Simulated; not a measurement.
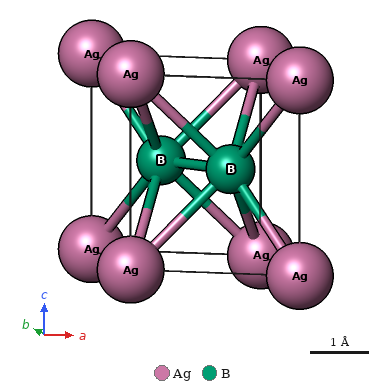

This ball-and-stick model is shown slightly off an axis. The wireframe shows the conventional unit cell.

Cell dimensions are a = 3.101 Å, b = 3.101 Å, c = 3.447 Å, α = 90.00°, β = 90.00°, γ = 120.00°.

Bonds shown: Ag–B up to 2.98 Å, B–B up to 1.95 Å (cut-off distances).

**Formula?**

AgB$_{2}$. The cell holds 1 Ag, 2 B, counting shared atoms by their share.

**What is the Hermann-Mauguin symbol of the space group?**

P6/mmm (No. 191), with Ag on 1a and B on 2d.

**What extended units do the bonds make?**

The bonds build a three-dimensional framework.

The starting point was a structure as deposited in the Crystallography Open Database. The cell was then strained or its atoms displaced on purpose. It was the input of a calculation with the program.

At this level of theory the cell isn't at rest (compressed, at 16 GPa), so its distances can differ from those at equilibrium, the more so the softer the solid.

Timing: the PBE single point behind this (3 atoms in its input) needed 21 s on one thread (processor not recorded). Command: `dft run input.yaml --threads 1 --pin off --max-ram 1331MiB --backend cpu --events-out ev --progress --plain --runs-dir out`. The program was a development build.
